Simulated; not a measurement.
# Geometry relaxation of RuAs (part 2 of 2)

Continued. System: RuAs (Pnma, 8 atoms in the cell). Method: DFT r2SCAN, scalar-relativistic, plane waves, PAW, spin-polarised; cutoff 500 eV, 6×10×6 k-mesh, Gaussian smearing of 0.05 eV, collinear spins. The structure derives from a Materials Project entry.

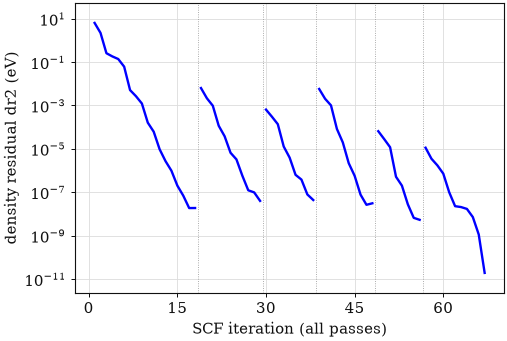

**Figure 1.** Convergence of the self-consistent field: density residual dr2 against the SCF iteration. The dotted lines part the SCF passes of the relaxation: geometry steps, rejected trials and re-solves on a re-selected basis. The 6 passes take 8 to 18 iterations each, 67 in all.

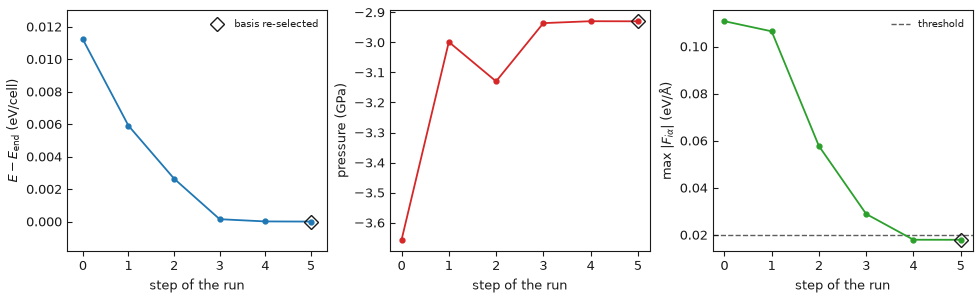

**Figure 2.** Progress of the relaxation, step by step (the first geometry is step 0 here and step 1 in the log).

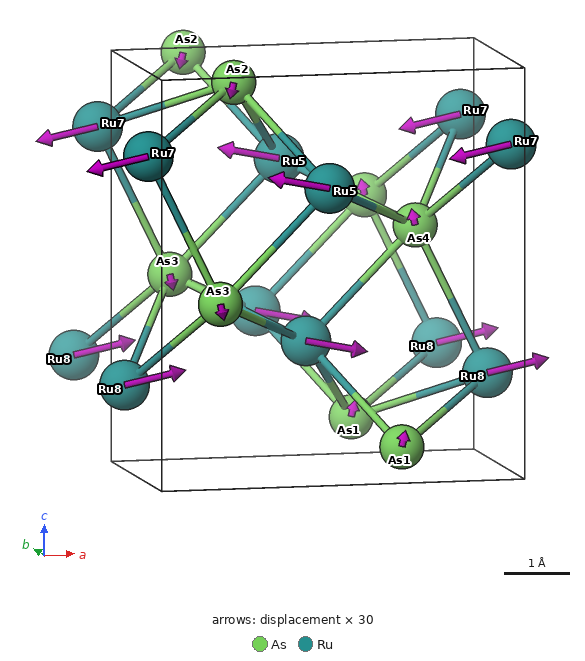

**Figure 3.** The starting structure with the displacements (without the part carried along by the change of the cell) as pink arrows, magnified 30 times (ball-and-stick view of the cell of the calculation, repeated 1 × 2 × 1, seen slightly off an axis). After 4 geometry steps the energy has fallen by 11.2 meV per cell of the calculation. Largest force component: 0.11 eV/Å at the start, 0.018 eV/Å at the end. Pressure: −3.66 GPa at the start and −2.93 GPa at the end. The largest moves relative to the cell, 0.034 Å, are those of Ru5, Ru6, Ru7 and Ru8. Largest moves by element: Ru 0.034 Å, As 0.009 Å. The drawn cell changes at constant volume: a 5.760 → 5.759 Å (0.0 %), b 3.353 → 3.363 Å (+0.3 %), c 6.413 → 6.395 Å (−0.3 %). Among the contacts that change: As1–Ru8 2.578 → 2.601 Å, As1–Ru6 2.488 → 2.466 Å, As1–Ru7 2.464 → 2.447 Å, As1–Ru5 2.609 → 2.620 Å. The space group stays Pnma (No. 62). A last SCF at the same geometry on a re-selected plane-wave basis shifts the energy by next to nothing (0.0 meV per cell of the calculation). (Atoms are counted from 1 in the order of the input.)

```
basis re-selected at this cell: Δ(F+E_penalty+E_count) = -8.959e-6 eV, ΔP = -0.000 GPa vs the last step (what re-selecting the basis moved, of the pressure what is left beyond the Pulay correction that the steps carried, after the strain that the cell walked since its last selection, with what the two solves' SCF thresholds leave and, on support functions, any second-order correction that the steps lacked; it is no measure of the basis error at this ecutwfc). This SCF's stress stands 6.18e-2 GPa from its target on what of the cell is left free (relax.cell.stress_tol is 2.00e-1 GPa) and its largest allowed force component is 1.79e-2 eV/Å (relax.f_tol is 2.00e-2 eV/Å): within both
WARN: an SCF from antiferromagnetic starting moments (0.00, 0.00, 0.00, 0.00, -1.00, 1.00, -1.00, 1.00 Bohr magnetons, atom by atom) was not made, by what the run has read of turns of its moments that order reads lower: the deck asks for what bars it, or types moments that do (magnetization.spin_polarized, in the input reference, names some of the keys), or the run goes by scf.lower_state_search: light, the default, which as a rule tries one only behind a close that has lost an order of both signs, or on which an open d or half-filled 4f shell of a PAW file has lost a moment that was set nearer to Hund's than to what is left; or, under a Hubbard U, one that names an f shell that the input leaves bare beside given moments, or a larger moment for a shell of low spin that is given one. standard, with a start from the atoms, tries one behind each close (in a relaxation, ahead of its steps or at their end). To set out from that order, type those moments (crystal.atoms[].spin; where shells were raised to Hund's moment, beside crystal.symmetry.detect: false) under scf.lower_state_search: light. The bands of the close that named these starting moments, or of the one ahead of a search that led to it (under cold or Methfessel-Paxton smearing those of the Gaussian ahead of it) read a cost of -52.72 meV for the turn to them, carried on from a small turn (-52.72 by the pairs of d shells alone)
SCF converged after 11 iterations
Stability not checked: this state was not tested for a lower state beside it, because the mixer in use, unlike msr1, does not test its closes by its own steps (another_mixer; see scf.mixing.algorithm and scf.lower_state_search)
Magnetization: 1.2635 μB (62.6317 up, 61.3683 down)
Absolute magnetization: 1.4178 μB (∫|ρ↑−ρ↓|, with the PAW one-centre terms)
Spin contamination: 0.0294 ħ² per cell (⟨S²⟩ above its minimum at these occupations)
Per-site moments (μB) at R_I (Å): [(-0.0022014244734505795, 1.0093439664769723), (-0.0022014244734505656, 1.0093439664769728), (-0.002201424473450633, 1.0093439664769723), (-0.0022014244734506103, 1.0093439664769728), (0.2910482622184022, 1.0093439664769723), (0.29104826221840224, 1.0093439664769728), (0.29104826221840213, 1.0093439664769723), (0.29104826221840213, 1.0093439664769728)]
Free energy (F): -43023.527802 eV
Harris-Foulkes:  -43023.527802 eV  (|F-HF|=7.28e-12)
Internal energy: -43023.524960 eV  (E = F + TS)
E sigma→0 (E₀):  -43023.526381 eV
Entropy (-TS):   -0.002842 eV (-0.355 meV/atom)
Fermi energy:    17.927654 eV
--- Per-component energies (eV) ---
  E_band       = -1152.978281
  E_kinetic    = 2483.285069
  E_local      = -11240.441873  (includes V_loc(G=0)·N_el)
  E_nonlocal   = -1291.313106
  E_hartree    = 5131.951340
  E_xc         = -1035.489407
  E_vxc        = -1407.839080  (∫ρ·V_xc dr)
  E_paw        = -21319.417104  (= ΣΔE_a)
  E_vpaw       = -53.557762  (= ΣTr[D̂ρ^β])
  E_aug_tail   = 0.000324  (compensation charges beyond the density's cutoff)
  E_vtau       = 92.985456  (kinetic-family band-sum trace: ∫τ·v_τ [+ j·A + Jᵃ·Aᵃ] dr)
  E_ewald      = -15745.026750
  E_core_change = -7.073453  (= ΣΔE_core)
  E_smearing   = -0.002842  (= −TS)
  E_closure    = 0.000000  (closes the sum)
  Σ components = -43023.527802   (vs F -43023.527802, Δ=0.00e0)
--- Forces (eV/Å), atoms counted from 1 ---
  atom   1  As     0.00322977    -0.00000000    -0.01791931
  atom   2  As    -0.00322977     0.00000000     0.01791931
  atom   3  As     0.00322977     0.00000000     0.01791931
  atom   4  As    -0.00322977    -0.00000000    -0.01791931
  atom   5  Ru     0.00170854     0.00000000    -0.00093021
  atom   6  Ru    -0.00170854    -0.00000000     0.00093021
  atom   7  Ru     0.00170854    -0.00000000     0.00093021
  atom   8  Ru    -0.00170854     0.00000000    -0.00093021
  max |Σ_I F_I| component: 3.47e-18 eV/Å
--- Stress (GPa, compression-positive) ---
       -2.960900       0.000000      -0.000000
        0.000000      -2.868017      -0.000000
       -0.000000      -0.000000      -2.960624
  P = ⅓ Tr σ = -2.9298 GPa (-29.298 kbar)
--- Band table (eV; the first three rows and the last of 192) ---
  k-point 0 ↑: bands = ["-56.8723", "-56.8622", "-56.8504", "-56.8407", "-26.3043", "-26.2930", "-26.2427", "-26.2184", "-26.2130", "-26.1856", "-26.1431", "-26.1358", "-26.0764", "-26.0392", "-26.0124", "-25.9960", "-19.1370", "-19.1360", "-19.1271", "-19.1253", "-19.1220", "-19.1208", "-19.1109", "-19.1104", "-19.0728", "-19.0650", "-19.0648", "-19.0643", "-19.0632", "-19.0631", "-19.0629", "-19.0615", "-19.0543", "-19.0512", "-19.0465", "-19.0451", "3.2412", "5.1479", "5.8900", "6.5153", "10.6791", "10.7973", "12.6329", "12.6676", "13.3037", "13.3408", "13.3577", "13.5861", "13.7279", "14.4758", "15.1399", "15.3180", "15.4712", "15.5836", "15.6004", "15.9326", "16.2689", "16.6351", "16.8257", "16.8915", "17.1774", "17.3111", "17.4409", "18.6271", "19.1822", "20.1783", "20.3272", "20.5202", "20.5429", "22.2831", "22.9422", "23.7977", "23.8464", "24.5513", "24.5544", "26.2763", "26.7478"]
  k-point 1 ↑: bands = ["-56.8718", "-56.8633", "-56.8493", "-56.8412", "-26.3034", "-26.2937", "-26.2418", "-26.2232", "-26.2080", "-26.1868", "-26.1419", "-26.1355", "-26.0748", "-26.0430", "-26.0106", "-25.9970", "-19.1369", "-19.1361", "-19.1269", "-19.1254", "-19.1219", "-19.1209", "-19.1109", "-19.1104", "-19.0723", "-19.0656", "-19.0648", "-19.0643", "-19.0636", "-19.0631", "-19.0625", "-19.0615", "-19.0541", "-19.0515", "-19.0464", "-19.0452", "3.3332", "4.9346", "5.9848", "6.4862", "10.4877", "11.3640", "12.3414", "12.6794", "13.2185", "13.3615", "13.4462", "13.6119", "13.8244", "14.4066", "14.9598", "15.2145", "15.4626", "15.4869", "15.6899", "16.1735", "16.2414", "16.3192", "16.5117", "16.8879", "17.2467", "17.2831", "17.9461", "18.5951", "19.3206", "20.0181", "20.2650", "20.5164", "20.8460", "22.3214", "22.5502", "23.7032", "24.1700", "24.7765", "24.9966", "26.2540", "27.0844"]
  k-point 2 ↑: bands = ["-56.8704", "-56.8656", "-56.8470", "-56.8425", "-26.3012", "-26.2956", "-26.2391", "-26.2295", "-26.2012", "-26.1900", "-26.1392", "-26.1355", "-26.0699", "-26.0519", "-26.0071", "-25.9997", "-19.1367", "-19.1362", "-19.1266", "-19.1257", "-19.1216", "-19.1210", "-19.1108", "-19.1106", "-19.0710", "-19.0672", "-19.0644", "-19.0643", "-19.0640", "-19.0633", "-19.0621", "-19.0616", "-19.0536", "-19.0522", "-19.0460", "-19.0453", "3.5990", "4.4871", "6.1412", "6.4048", "10.6274", "11.7196", "12.2367", "12.6902", "13.0269", "13.5055", "13.6586", "13.6704", "13.9028", "14.2640", "14.4690", "15.1335", "15.3169", "15.3906", "15.6973", "15.9642", "16.1992", "16.3536", "16.4618", "16.8775", "17.0148", "17.2264", "18.7663", "18.8619", "19.5293", "19.6666", "20.0919", "20.2916", "21.5666", "22.2183", "22.4833", "23.3255", "24.7771", "25.2686", "25.4959", "26.1480", "26.8281"]
  k-point 95 ↓: bands = ["-56.5496", "-56.5496", "-56.5496", "-56.5496", "-25.9363", "-25.9363", "-25.9363", "-25.9363", "-25.8492", "-25.8492", "-25.8492", "-25.8492", "-25.7470", "-25.7470", "-25.7470", "-25.7470", "-19.1284", "-19.1284", "-19.1284", "-19.1284", "-19.1118", "-19.1118", "-19.1118", "-19.1118", "-19.0683", "-19.0683", "-19.0683", "-19.0683", "-19.0614", "-19.0614", "-19.0614", "-19.0614", "-19.0462", "-19.0462", "-19.0462", "-19.0462", "6.0037", "6.0037", "6.0037", "6.0037", "11.2152", "11.2152", "11.2152", "11.2152", "13.4617", "13.4617", "13.4617", "13.4617", "13.9673", "13.9673", "13.9673", "13.9673", "15.7577", "15.7577", "15.7577", "15.7577", "17.1109", "17.1109", "17.1109", "17.1109", "18.3031", "18.3031", "18.3031", "18.3031", "20.4997", "20.4997", "20.4997", "20.4997", "21.5053", "21.5053", "21.5053", "21.5053", "23.7139", "23.7139", "23.7139", "23.7139", "26.7128"]
--- Relaxed structure (5 steps of the walk, 5 accepted, 1 SCFs on fresh bases) ---
  F+E_penalty+E_count = -43023.52780185 eV   max|allowed force component| = 1.792e-2 eV/Å   (the final SCF, on the basis selected at the relaxed cell)
  cell:  # Å, volume = 123.8490 Å³
    - [5.75947181901986, -3.559897709076408e-33, 1.1127843487513165e-34]
    - [-2.0719997134369783e-33, 3.362656940795782, -1.03629442873091e-33]
    - [1.238959986285781e-34, -1.9823359780572495e-33, 6.394805178604405]
  atoms:
    - { symbol: As, position: [0.6971699232540047, 0.24999999999999994, 0.07056643286508525] }
    - { symbol: As, position: [0.3028300767459953, 0.7499999999999998, 0.9294335671349149] }
    - { symbol: As, position: [0.19716992325400462, 0.24999999999999994, 0.4294335671349148] }
    - { symbol: As, position: [0.8028300767459953, 0.7499999999999998, 0.5705664328650852] }
    - { symbol: Ru, position: [0.49214731477725665, 0.24999999999999994, 0.7048072498990947] }
    - { symbol: Ru, position: [0.5078526852227433, 0.7499999999999998, 0.29519275010090507] }
    - { symbol: Ru, position: [0.9921473147772566, 0.24999999999999994, 0.7951927501009052] }
    - { symbol: Ru, position: [0.007852685222743287, 0.7499999999999998, 0.2048072498990949] }
--- Löwdin populations: 8 sites ---
  site symbol       q [e]    m [muB]
     0     As     14.9323    -0.0024
     1     As     14.9323    -0.0024
     2     As     14.9323    -0.0024
     3     As     14.9323    -0.0024
     4     Ru     15.9336     0.3223
     5     Ru     15.9336     0.3223
     6     Ru     15.9336     0.3223
     7     Ru     15.9336     0.3223
  spilling = 0.004327 (of n_electrons = 124.000000)
```

## Trajectory as extended XYZ (Å, eV, eV/Å), 6 frames, from step=1 to step=6
```
8
Lattice="5.7601 0.0000 0.0000 0.0000 3.3526 0.0000 0.0000 0.0000 6.4132" Properties=species:S:1:pos:R:3:forces:R:3 step=1 energy=-43023.51658 pressure_GPa=-3.66
As    4.0137    0.8382    0.4436    0.0066   0.0000   0.0314
As    1.7464    2.5145    5.9697   -0.0066   0.0000  -0.0314
As    1.1337    0.8382    2.7631    0.0066   0.0000  -0.0314
As    4.6265    2.5145    3.6502   -0.0066   0.0000   0.0314
Ru    2.8679    0.8382    4.5133   -0.1107   0.0000   0.1070
Ru    2.8922    2.5145    1.9000    0.1107   0.0000  -0.1070
Ru    5.7480    0.8382    5.1066   -0.1107   0.0000  -0.1070
Ru    0.0121    2.5145    1.3067    0.1107   0.0000   0.1070
8
Lattice="5.7556 0.0000 0.0000 0.0000 3.3746 0.0000 0.0000 0.0000 6.3766" Properties=species:S:1:pos:R:3:forces:R:3 step=2 energy=-43023.52190 pressure_GPa=-3.00
As    4.0217    0.8436    0.4488   -0.1065   0.0000  -0.0113
As    1.7338    2.5309    5.9277    0.1065   0.0000   0.0113
As    1.1440    0.8436    2.7395   -0.1065   0.0000   0.0113
As    4.6116    2.5309    3.6371    0.1065   0.0000  -0.0113
Ru    2.8566    0.8436    4.4994   -0.0657   0.0000  -0.0415
Ru    2.8990    2.5309    1.8772    0.0657   0.0000   0.0415
Ru    5.7344    0.8436    5.0654   -0.0657   0.0000   0.0415
Ru    0.0212    2.5309    1.3111    0.0657   0.0000  -0.0415
8
Lattice="5.7553 0.0000 0.0000 0.0000 3.3720 0.0000 0.0000 0.0000 6.3817" Properties=species:S:1:pos:R:3:forces:R:3 step=3 energy=-43023.52516 pressure_GPa=-3.13
As    4.0146    0.8430    0.4482   -0.0396   0.0000  -0.0004
As    1.7407    2.5290    5.9335    0.0396   0.0000   0.0004
As    1.1370    0.8430    2.7426   -0.0396   0.0000   0.0004
As    4.6183    2.5290    3.6391    0.0396   0.0000  -0.0004
Ru    2.8536    0.8430    4.4988   -0.0577   0.0000   0.0027
Ru    2.9018    2.5290    1.8830    0.0577   0.0000  -0.0027
Ru    5.7312    0.8430    5.0738   -0.0577   0.0000  -0.0027
Ru    0.0241    2.5290    1.3079    0.0577   0.0000   0.0027
8
Lattice="5.7593 0.0000 0.0000 0.0000 3.3653 0.0000 0.0000 0.0000 6.3901" Properties=species:S:1:pos:R:3:forces:R:3 step=4 energy=-43023.52765 pressure_GPa=-2.94
As    4.0153    0.8413    0.4477   -0.0113   0.0000   0.0289
As    1.7440    2.5239    5.9423    0.0113   0.0000  -0.0289
As    1.1357    0.8413    2.7473   -0.0113   0.0000  -0.0289
As    4.6236    2.5239    3.6428    0.0113   0.0000   0.0289
Ru    2.8348    0.8413    4.5033    0.0094   0.0000   0.0208
Ru    2.9245    2.5239    1.8868   -0.0094   0.0000  -0.0208
Ru    5.7144    0.8413    5.0818    0.0094   0.0000  -0.0208
Ru    0.0449    2.5239    1.3083   -0.0094   0.0000   0.0208
8
Lattice="5.7595 0.0000 0.0000 0.0000 3.3627 0.0000 0.0000 0.0000 6.3948" Properties=species:S:1:pos:R:3:forces:R:3 step=5 energy=-43023.52779 pressure_GPa=-2.93
As    4.0153    0.8407    0.4513    0.0032   0.0000  -0.0179
As    1.7441    2.5220    5.9435   -0.0032   0.0000   0.0179
As    1.1356    0.8407    2.7461    0.0032   0.0000   0.0179
As    4.6239    2.5220    3.6487   -0.0032   0.0000  -0.0179
Ru    2.8345    0.8407    4.5071    0.0017   0.0000  -0.0009
Ru    2.9250    2.5220    1.8877   -0.0017   0.0000   0.0009
Ru    5.7142    0.8407    5.0851    0.0017   0.0000   0.0009
Ru    0.0452    2.5220    1.3097   -0.0017   0.0000  -0.0009
8
Lattice="5.7595 0.0000 0.0000 0.0000 3.3627 0.0000 0.0000 0.0000 6.3948" Properties=species:S:1:pos:R:3:forces:R:3 step=6 energy=-43023.52780 pressure_GPa=-2.93
As    4.0153    0.8407    0.4513    0.0032   0.0000  -0.0179
As    1.7441    2.5220    5.9435   -0.0032   0.0000   0.0179
As    1.1356    0.8407    2.7461    0.0032   0.0000   0.0179
As    4.6239    2.5220    3.6487   -0.0032   0.0000  -0.0179
Ru    2.8345    0.8407    4.5071    0.0017   0.0000  -0.0009
Ru    2.9250    2.5220    1.8877   -0.0017   0.0000   0.0009
Ru    5.7142    0.8407    5.0851    0.0017   0.0000   0.0009
Ru    0.0452    2.5220    1.3097   -0.0017   0.0000  -0.0009
```

The run was set up as follows.

## The input
```yaml
crystal:
  lattice:
    - [5.7601177945, 0.0, 0.0]
    - [0.0, 3.3526138656, 0.0]
    - [0.0, 0.0, 6.413242127]
  atoms:
    - { symbol: As, position: [0.6968117012, 0.25, 0.0691619921] }
    - { symbol: As, position: [0.3031882988, 0.75, 0.9308380079] }
    - { symbol: As, position: [0.1968117012, 0.25, 0.4308380079] }
    - { symbol: As, position: [0.8031882988, 0.75, 0.5691619921] }
    - { symbol: Ru, position: [0.4978952089, 0.25, 0.7037438252], spin: 1.0 }
    - { symbol: Ru, position: [0.5021047911, 0.75, 0.2962561748], spin: 1.0 }
    - { symbol: Ru, position: [0.9978952089, 0.25, 0.7962561748], spin: 1.0 }
    - { symbol: Ru, position: [0.0021047911, 0.75, 0.2037438252], spin: 1.0 }
basis:
  ecutwfc: 500
  ecutrho_ratio: 4
kpoints:
  mp_grid: { grid: [6, 10, 6] }
hamiltonian:
  xc: r2scan
scf:
  occupations: { method: gaussian, width: 0.05 }
output:
  forces: true
  stress: true
  eigenvalues: true
  populations: true
magnetization:
  spin_polarized: true
relax:
  f_tol: 0.02
  max_steps: 40
  cell: { stress_tol: 0.2, fix: [volume] }
```

Launch command:
```bash
dft run input.yaml --threads 4 --pin off --max-ram 10240MiB --backend cpu --events-out ev --progress --plain --runs-dir out
```

## Key numbers

- outcome: converged
- space group (tolerance 0.01 Å): Pnma (62)
- electrons treated: 124
- free energy: −43023.5278 eV
- Fermi energy: 17.928 eV
- gap on the k-point mesh: none (metallic)
- net moment of the cell: 1.26 μB
- integrated absolute moment: 1.42 μB
- pressure: −2.93 GPa
- final volume: 123.85 Å³
- largest force (length of the vector) at the end: 0.018 eV/Å
- final cell: a = 5.759 Å, b = 3.363 Å, c = 6.395 Å, α = 90.00°, β = 90.00°, γ = 90.00°
- hardware: 4 threads of Arm Neoverse N1, 98 GiB of memory available, shared host
- wall time: 17 min (CPU time 66 min)
- peak memory: 1.9 GiB

## Notes

The electronic state found may not be the lowest one. Warnings of the run: another magnetic order may lie lower.
